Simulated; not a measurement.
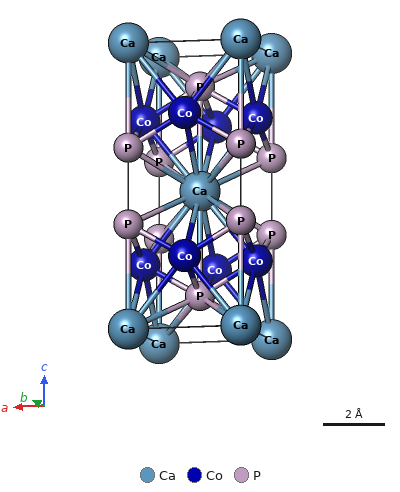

The structure as given in the input (ball-and-stick view of the cell 2 times as large as that of the calculation, set on its symmetry axes, seen at an oblique angle).

# CaCo$_{2}$P$_{2}$: geometry relaxation (part 1 of 2)

CaCo$_{2}$P$_{2}$ (5 atoms in the cell), computed with DFT PBE, scalar-relativistic, plane waves, PAW.

The structure derives from a Materials Project entry. The run did not end well.

**The input**
```yaml
crystal:
  lattice:
    - [-1.922761238, 1.922761238, 4.7599417036]
    - [1.922761238, -1.922761238, 4.7599417036]
    - [1.922761238, 1.922761238, -4.7599417036]
  atoms:
    - { symbol: Ca, position: [0.0, 0.0, 0.0] }
    - { symbol: Co, position: [0.25, 0.75, 0.5], spin: 0.65 }
    - { symbol: Co, position: [0.75, 0.25, 0.5], spin: 0.65 }
    - { symbol: P, position: [0.6343299, 0.6343299, 0.0] }
    - { symbol: P, position: [0.3656701, 0.3656701, 0.0] }
basis:
  ecutwfc: 420
kpoints:
  mp_grid: { grid: [14, 14, 14] }
hamiltonian:
  xc: pbe
scf:
  occupations: { method: gaussian, width: 0.1 }
output:
  forces: true
  stress: true
  eigenvalues: true
  populations: true
  write_density: true
  write_potential: true
  elf: true
  volumetric_format: npy
magnetization:
  spin_polarized: true
relax:
  adjacent_minimum: "off"
  f_tol: 0.005
  max_steps: 80
  cell: { stress_tol: 0.05 }
```

Run as:
```bash
dft run input.yaml --threads 1 --pin off --max-ram 2560MiB --backend cpu --events-out ev --progress --plain --runs-dir out
```

**What the program printed**
```
Engine: dft, aarch64-unknown-linux-gnu
Pseudopotentials: kind: paw
Pseudopotential: Ca, paw, valence charge 10, recommended cutoff 420 eV (normal), Ca.paw
Pseudopotential: Co, paw, valence charge 17, recommended cutoff 420 eV (normal), Co.paw
Pseudopotential: P, paw, valence charge 5, recommended cutoff 420 eV (normal), P.paw
Functional definition: PBE
  parameter kappa = 0.804
  parameter beta = 0.06672455060314922
  exchange = pbe_x(kappa = kappa, mu = beta*pi^2/3)
  correlation = pbe_c(beta = beta)
Crystal: 5 atoms, lattice volume = 70.390 Å³
Basis set: ecut = 420 eV, 1371 PW (Γ), exchange–correlation on 80×80×80 points (8 copies of the dense FFT grid, shifted against one another)
Bands: 34, of which v1, the nominal top of the filled ones, is band 27 counted from 1 (26 counted from 0)
Symmetry: 16 space group operations
Space group: I4/mmm (ITA 139), of the structure as read, at distance tolerance 4.1e-5 Å
Magnetic group: BNS 139.531 (UNI 1191), of the structure as read, at distance tolerance 4.1e-5 Å
k-points: 244 of 2744
Non-local potential: Ca, projectors of the file, l = 0: 3, l = 1: 2, l = 2: 2
Non-local potential: Co, projectors of the file, l = 0: 3, l = 1: 2, l = 2: 3, l = 3: 1
Non-local potential: P, projectors of the file, l = 0: 2, l = 1: 2, l = 2: 2
PAW form: soft (Blöchl's): semilocal exchange-correlation on the pseudo side does not see the compensation charge
PAW one-centre angular grid: Ca, 110 points (default); XC on 64 Gauss nodes
PAW one-centre angular grid: Co, 590 points (default); XC on 64 Gauss nodes
PAW one-centre angular grid: P, 110 points (default); XC on 64 Gauss nodes
Initial density: superposition of atomic densities (chi_scale 0.1, normalization cell, long waves kept (reshape's long-wave potential 0.00 eV rms))
Starting moments: Σ|m| = 1.3 μB on 2 of 5 sites
Initial wavefunctions: pseudopotential atomic-orbital guess
Functional: x = pbe(κ = 0.804, μ = 0.2195149727645171), c = pbe(β = 0.06672455060314922)
SCF iter   1: F=—  HF=-13587.305815 eV  |F-HF|=—  |Δ(HF+E_count)|=         —  Δρ=1.02e-1 (↑1.02e-1 ↓9.16e-2)  dr2=2.02e1  dr2_m=4.02e-2  M=0.926 μB ∫|m|=1.155 μB  β_m=0.30  ethr=3.10e-3  ⟨swp⟩=7.4  Hψ=78739  notcnv=0
Mixer restart at iter 1: flushing history
preconditioner: auto → Kerker (q_TF=auto, 2.610 Å⁻¹)  [metal: Δε(μ)=0.002 eV  Ē_g=9.845 eV  σ=0.100 eV  W_gap=0.01  n_scr=22 (ndim 8)  ℏωp=26.6 eV  f_vac=0.000  D(μ)=5.46/eV (n_scr^D=76)]
spin=Collinear: Kerker preconditioning applied to the charge; magnetization (m = ρ↑ − ρ↓) channel mixes plain (no charge-response kernel on spin).
SCF iter   2: F=—  HF=-13580.958450 eV  |F-HF|=—  |Δ(HF+E_count)|=    6.35e0  Δρ=1.91e-2 (↑1.76e-2 ↓1.91e-2)  dr2=7.15e-1  dr2_m=5.28e-2  M=1.139 μB ∫|m|=1.279 μB  β_m=0.30  ethr=3.10e-3  ⟨swp⟩=3.2  Hψ=38639  notcnv=0  defer=808
SCF iter   3: F=—  HF=-13582.096910 eV  |F-HF|=—  |Δ(HF+E_count)|=    1.14e0  Δρ=1.66e-2 (↑1.66e-2 ↓1.50e-2)  dr2=4.01e-1  dr2_m=3.68e-2  M=1.167 μB ∫|m|=1.292 μB  β_m=0.63  ethr=1.32e-3  ⟨swp⟩=2.0  Hψ=26175  notcnv=0  defer=891
SCF iter   4: F=—  HF=-13584.464400 eV  |F-HF|=—  |Δ(HF+E_count)|=    2.37e0  Δρ=2.25e-2 (↑2.25e-2 ↓1.93e-2)  dr2=1.14e0  dr2_m=5.70e-3  M=1.220 μB ∫|m|=1.318 μB  β_m=0.81  ethr=7.43e-4  ⟨swp⟩=3.5  Hψ=31080  notcnv=0  defer=891
SCF iter   5: F=—  HF=-13584.849166 eV  |F-HF|=—  |Δ(HF+E_count)|=   3.85e-1  Δρ=4.59e-3 (↑4.34e-3 ↓4.59e-3)  dr2=4.63e-2  dr2_m=5.57e-4  M=1.190 μB ∫|m|=1.300 μB  β_m=0.81  ethr=7.43e-4  ⟨swp⟩=3.1  Hψ=33642  notcnv=0  defer=848
SCF iter   6: F=—  HF=-13584.848065 eV  |F-HF|=—  |Δ(HF+E_count)|=         —  Δρ=1.99e-3 (↑1.99e-3 ↓1.44e-3)  dr2=2.14e-2  dr2_m=4.35e-4  M=1.198 μB ∫|m|=1.312 μB  β_m=0.81  ethr=8.57e-5  ⟨swp⟩=2.0  Hψ=25964  notcnv=0  defer=849
Mixer restart at iter 6: flushing history
SCF iter   7: F=—  HF=-13584.848550 eV  |F-HF|=—  |Δ(HF+E_count)|=   4.86e-4  Δρ=2.14e-3 (↑2.12e-3 ↓2.14e-3)  dr2=7.97e-3  dr2_m=1.01e-5  M=1.193 μB ∫|m|=1.313 μB  β_m=0.75  ethr=3.95e-5  ⟨swp⟩=2.0  Hψ=23796  notcnv=0  defer=848
SCF iter   8: F=—  HF=-13584.847865 eV  |F-HF|=—  |Δ(HF+E_count)|=   6.85e-4  Δρ=2.04e-3 (↑2.04e-3 ↓1.71e-3)  dr2=1.02e-2  dr2_m=2.19e-5  M=1.197 μB ∫|m|=1.316 μB  β_m=0.63  ethr=1.48e-5  ⟨swp⟩=2.0  Hψ=31937  notcnv=0  defer=850
SCF iter   9: F=—  HF=-13584.845739 eV  |F-HF|=—  |Δ(HF+E_count)|=   2.13e-3  Δρ=6.65e-4 (↑6.65e-4 ↓4.15e-4)  dr2=6.00e-4  dr2_m=2.16e-5  M=1.191 μB ∫|m|=1.316 μB  β_m=0.82  ethr=1.48e-5  ⟨swp⟩=2.0  Hψ=23374  notcnv=0  defer=849
SCF iter  10: F=—  HF=-13584.846208 eV  |F-HF|=—  |Δ(HF+E_count)|=   4.69e-4  Δρ=3.66e-4 (↑3.66e-4 ↓3.08e-4)  dr2=2.44e-4  dr2_m=7.54e-7  M=1.191 μB ∫|m|=1.316 μB  β_m=0.85  ethr=1.11e-6  ⟨swp⟩=2.1  Hψ=22637  notcnv=0  defer=845
SCF iter  11: F=—  HF=-13584.846194 eV  |F-HF|=—  |Δ(HF+E_count)|=   1.36e-5  Δρ=1.31e-4 (↑1.31e-4 ↓1.25e-4)  dr2=3.40e-5  dr2_m=1.15e-8  M=1.191 μB ∫|m|=1.316 μB  β_m=0.93  ethr=4.52e-7  ⟨swp⟩=2.0  Hψ=22071  notcnv=0  defer=845
SCF iter  12: F=—  HF=-13584.846195 eV  |F-HF|=—  |Δ(HF+E_count)|=   8.98e-7  Δρ=2.11e-5 (↑2.08e-5 ↓2.11e-5)  dr2=8.27e-7  dr2_m=1.96e-9  M=1.191 μB ∫|m|=1.316 μB  β_m=0.96  ethr=6.29e-8  ⟨swp⟩=2.0  Hψ=20675  notcnv=0  defer=844
SCF iter  13: F=—  HF=-13584.846195 eV  |F-HF|=—  |Δ(HF+E_count)|=   2.27e-8  Δρ=3.79e-6 (↑3.79e-6 ↓3.20e-6)  dr2=3.99e-8  dr2_m=9.81e-11  M=1.191 μB ∫|m|=1.316 μB  β_m=0.98  ethr=1.53e-9  ⟨swp⟩=2.0  Hψ=21628  notcnv=0  defer=844
SCF iter  14: F=-13584.846195 eV  HF=-13584.846195 eV  |F-HF|=3.00e-10  |Δ(HF+E_count)|=  6.42e-10  Δρ=6.38e-7 (↑6.38e-7 ↓6.15e-7)  dr2=1.55e-9  dr2_m=1.44e-12  M=1.191 μB ∫|m|=1.316 μB  ethr=7.39e-11  ⟨swp⟩=12.0  Hψ=114969  notcnv=0
SCF 1 converged in 14 iterations: F = -13584.846195 eV  dr2 = 1.55e-9
  greatest PAW one-centre occupation: 1.001 electrons in one spin orbital (limit 2), on the Co atom at site 2 (counted from 0), in its partial waves of l = 1
relax step   1: F+E_penalty+E_count = -13584.84619530 eV  Δ(F+E_penalty+E_count) = +0.000e0 eV  max|allowed force component| = 4.171e-1 eV/Å  Δτ_max = 0.0000 Å  P = +2.401 GPa  Ω = 70.390 Å³  (14 SCF iters, dr2 threshold 1.00e-7 eV, accepted)
Crystal: 5 atoms, lattice volume = 70.974 Å³
Basis set: ecut = 420 eV, 1397 PW (Γ), exchange–correlation on 80×80×80 points (8 copies of the dense FFT grid, shifted against one another)
Initial density: handed on by an earlier stage of this run
Starting moments: Σ|m| = 1.3 μB on 2 of 5 sites; this step starts from the density that it was given
Initial wavefunctions: those handed on with the density
iter 1 solved again at ethr=7.07e-6 eV; its pass at ethr=3.10e-3 eV (dr2=3.82e-3 eV) is discarded
SCF iter   1: F=—  HF=-13584.859706 eV  |F-HF|=—  |Δ(HF+E_count)|=         —  Δρ=2.78e-3 (↑6.44e-4 ↓2.78e-3)  dr2=4.09e-3  dr2_m=1.19e-3  M=1.156 μB ∫|m|=1.292 μB  β_m=0.65  ethr=7.07e-6  ⟨swp⟩=1.5  Hψ=81911  notcnv=0
preconditioner: auto → Kerker (q_TF=auto, 2.215 Å⁻¹)  [metal: Δε(μ)=0.003 eV  Ē_g=9.885 eV  σ=0.100 eV  W_gap=0.02  n_scr=10 (ndim 8)  ℏωp=26.4 eV  f_vac=0.000  D(μ)=2.60/eV (n_scr^D=22)]
spin=Collinear: Kerker preconditioning applied to the charge; magnetization (m = ρ↑ − ρ↓) channel mixes plain (no charge-response kernel on spin).
SCF iter   2: F=—  HF=-13584.857519 eV  |F-HF|=—  |Δ(HF+E_count)|=   2.19e-3  Δρ=2.25e-3 (↑2.25e-3 ↓7.89e-4)  dr2=2.89e-3  dr2_m=4.65e-4  M=1.150 μB ∫|m|=1.285 μB  β_m=0.40  ethr=7.07e-6  ⟨swp⟩=2.0  Hψ=31251  notcnv=0
SCF iter   3: F=—  HF=-13584.858219 eV  |F-HF|=—  |Δ(HF+E_count)|=   7.01e-4  Δρ=7.56e-4 (↑7.56e-4 ↓6.21e-4)  dr2=1.42e-4  dr2_m=2.66e-4  M=1.152 μB ∫|m|=1.287 μB  β_m=0.62  ethr=5.34e-6  ⟨swp⟩=2.1  Hψ=23475  notcnv=0
SCF iter   4: F=—  HF=-13584.858925 eV  |F-HF|=—  |Δ(HF+E_count)|=   7.05e-4  Δρ=3.85e-4 (↑3.85e-4 ↓2.44e-4)  dr2=3.35e-4  dr2_m=3.74e-6  M=1.149 μB ∫|m|=1.284 μB  β_m=0.81  ethr=2.64e-7  ⟨swp⟩=2.0  Hψ=28885  notcnv=0
SCF iter   5: F=—  HF=-13584.859145 eV  |F-HF|=—  |Δ(HF+E_count)|=   2.20e-4  Δρ=5.11e-5 (↑4.86e-5 ↓5.11e-5)  dr2=1.86e-5  dr2_m=9.60e-8  M=1.150 μB ∫|m|=1.284 μB  β_m=0.90  ethr=2.64e-7  ⟨swp⟩=2.2  Hψ=25884  notcnv=0
SCF iter   6: F=—  HF=-13584.859143 eV  |F-HF|=—  |Δ(HF+E_count)|=   1.19e-6  Δρ=3.05e-5 (↑3.05e-5 ↓2.22e-5)  dr2=1.14e-6  dr2_m=2.04e-8  M=1.150 μB ∫|m|=1.285 μB  β_m=0.95  ethr=3.45e-8  ⟨swp⟩=2.0  Hψ=22932  notcnv=0
SCF iter   7: F=—  HF=-13584.859143 eV  |F-HF|=—  |Δ(HF+E_count)|=   2.99e-7  Δρ=1.31e-5 (↑1.31e-5 ↓1.15e-5)  dr2=2.91e-7  dr2_m=5.03e-10  M=1.150 μB ∫|m|=1.285 μB  β_m=0.98  ethr=2.11e-9  ⟨swp⟩=2.0  Hψ=29627  notcnv=0
SCF iter   8: F=-13584.859143 eV  HF=-13584.859143 eV  |F-HF|=1.38e-7  |Δ(HF+E_count)|=   2.11e-8  Δρ=7.38e-6 (↑7.38e-6 ↓7.34e-6)  dr2=1.52e-7  dr2_m=5.44e-11  M=1.150 μB ∫|m|=1.285 μB  ethr=5.39e-10  ⟨swp⟩=7.7  Hψ=113078  notcnv=0
SCF 2 converged in 8 iterations: F = -13584.859143 eV  dr2 = 1.52e-7
relax step   2: F+E_penalty+E_count = -13584.85914298 eV  Δ(F+E_penalty+E_count) = -1.295e-2 eV  max|allowed force component| = 1.623e-1 eV/Å  Δτ_max = 0.0111 Å  P = +0.896 GPa  Ω = 70.974 Å³  energy of the carried Pulay correction = -2.374e-4 eV  (8 SCF iters, dr2 threshold 5.00e-7 eV, accepted)
Crystal: 5 atoms, lattice volume = 71.297 Å³
Basis set: ecut = 420 eV, 1413 PW (Γ), exchange–correlation on 80×80×80 points (8 copies of the dense FFT grid, shifted against one another)
iter 1 solved again at ethr=2.91e-6 eV; its pass at ethr=3.10e-3 eV (dr2=1.57e-3 eV) is discarded
```

The PBE cell relaxation behind this (5 atoms in its input) was stopped at its time limit after 7.7 min of wall time on one thread of Arm Neoverse V2, with a peak memory of 1 GiB. The host was shared, and the program was a development build.
